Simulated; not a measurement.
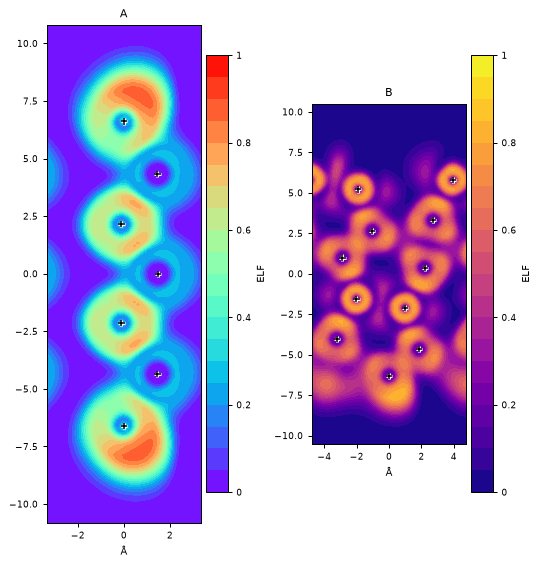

The electron localisation function of 2 systems, each on a plane through atoms (crosses mark nuclei in the plane).

These are results of DFT PBE, scalar-relativistic, plane waves, PAW, not measurements.

System 1: Nb$_{4}$As$_{7}$ (slab), the (100) plane of the calculation cell, a cut from vacuum to vacuum. Not relaxed (largest force component 1.3 eV/Å).

```cif
data_structure
_symmetry_space_group_name_H-M 'P 1'
_symmetry_Int_Tables_number 1
_cell_length_a 3.4105
_cell_length_b 8.8336
_cell_length_c 27.6347
_cell_angle_alpha 90.000
_cell_angle_beta 90.000
_cell_angle_gamma 90.000
_cell_volume 832.55
loop_
_atom_site_label
_atom_site_type_symbol
_atom_site_fract_x
_atom_site_fract_y
_atom_site_fract_z
_atom_site_occupancy
As1 As 0.00000 0.73228 0.27140 1
Nb1 Nb 0.50000 0.50643 0.29098 1
Nb2 Nb 0.50000 0.16731 0.31164 1
As2 As 0.00000 0.94146 0.33123 1
As3 As 0.00000 0.36589 0.35473 1
As4 As 0.50000 0.64471 0.38035 1
As5 As 0.50000 0.06915 0.40386 1
Nb3 Nb 0.00000 0.84330 0.42344 1
Nb4 Nb 0.00000 0.50418 0.44410 1
As6 As 0.50000 0.27833 0.46368 1
As7 As 0.50000 0.70276 0.48719 1
As8 As 0.00000 0.98158 0.51281 1
As9 As 0.00000 0.40602 0.53632 1
Nb5 Nb 0.50000 0.18017 0.55590 1
Nb6 Nb 0.50000 0.84104 0.57656 1
As10 As 0.00000 0.61520 0.59614 1
As11 As 0.00000 0.03963 0.61965 1
As12 As 0.50000 0.31845 0.64527 1
As13 As 0.50000 0.74289 0.66877 1
Nb7 Nb 0.00000 0.51704 0.68836 1
Nb8 Nb 0.00000 0.17791 0.70902 1
As14 As 0.50000 0.95206 0.72860 1
```

System 2: In$_{3}$Ga$_{4}$As$_{7}$ (slab), the (100) plane of the calculation cell, a cut from vacuum to vacuum. 

```yaml
crystal:
  lattice:
    - [4.20908, 0.00000, 0.00000]
    - [0.00000, 5.99974, 0.00000]
    - [0.00000, 0.00000, 27.62724]
  atoms:
    - { symbol: Ga, position: [0.50000, 0.05649, 0.28936] }
    - { symbol: As, position: [0.00000, 0.24020, 0.26070] }
    - { symbol: In, position: [0.00000, 0.48284, 0.34281] }
    - { symbol: As, position: [0.50000, 0.75271, 0.34988] }
    - { symbol: Ga, position: [0.50000, 0.98942, 0.42520] }
    - { symbol: As, position: [0.00000, 0.22244, 0.42238] }
    - { symbol: In, position: [0.00000, 0.48633, 0.50000] }
    - { symbol: As, position: [0.50000, 0.75624, 0.50000] }
    - { symbol: Ga, position: [0.50000, 0.98941, 0.57480] }
    - { symbol: As, position: [0.00000, 0.22243, 0.57762] }
    - { symbol: In, position: [0.00000, 0.48283, 0.65718] }
    - { symbol: As, position: [0.50000, 0.75270, 0.65012] }
    - { symbol: Ga, position: [0.50000, 0.05648, 0.71064] }
    - { symbol: As, position: [0.00000, 0.24020, 0.73930] }
```

Which map belongs to which system?

Answer. Panel A is system 2, In$_{3}$Ga$_{4}$As$_{7}$: the plane holds As and In. In–As (2.67 Å): the ELF peaks at about 0.75 between the atoms; a covalent bond. Panel B is system 1, Nb$_{4}$As$_{7}$: the plane holds As and Nb. As–As (2.48 Å): the ELF peaks at about 0.75 between the atoms.

Wall-clock times: PBE single point (22 atoms), 6 min on 2 threads; PBE relaxation (14 atoms), 40 min on one thread. They ran on Intel Xeon at 2.5 GHz (Skylake/Cascade Lake). Launch command of the longer: `dft run input.yaml --threads 1 --pin off --max-ram 2560MiB --backend cpu --events-out ev --progress --plain --runs-dir out`. This isn't a like-for-like benchmark. The hosts were shared with other jobs. The program was a development build.
